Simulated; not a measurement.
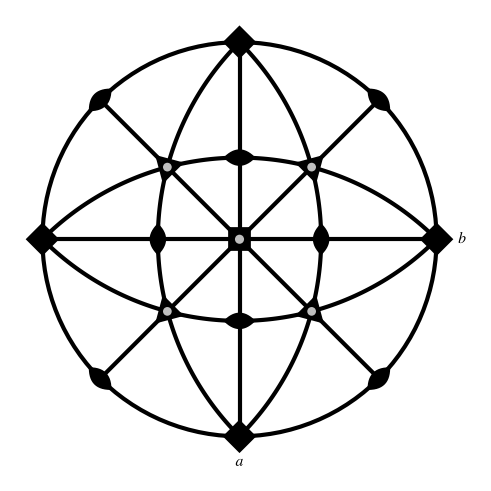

Stereographic projection: heavy lines are mirror planes (a heavy rim: a mirror in the plane of the page); lens, triangle, square and hexagon are 2-, 3-, 4- and 6-fold axes, a lens in an open square is −4, a triangle in an open hexagon −6; thin dashed diameters join the ends of axes that lie in the page; a small open circle marks inversion. The c axis points at the viewer. Computed from the symmetry operations of a computed or model structure of composition K2Se.

Question: Which point group is this?

Answer: m-3m (Oh), order 48, cubic system: three fourfold axes, four threefold axes, six twofold axes, nine mirror planes, an inversion centre.

Question: Can such a crystal be piezoelectric, pyroelectric or chiral?

Answer: It is centrosymmetric, so neither piezoelectric nor pyroelectric; it is not chiral.

Time and hardware: the run behind this (3 atoms in its input) took 9.7 s (wall time) on one thread of Arm Neoverse V2, with a peak memory of 0.27 GiB. The host was shared with other jobs. The program was a development build.
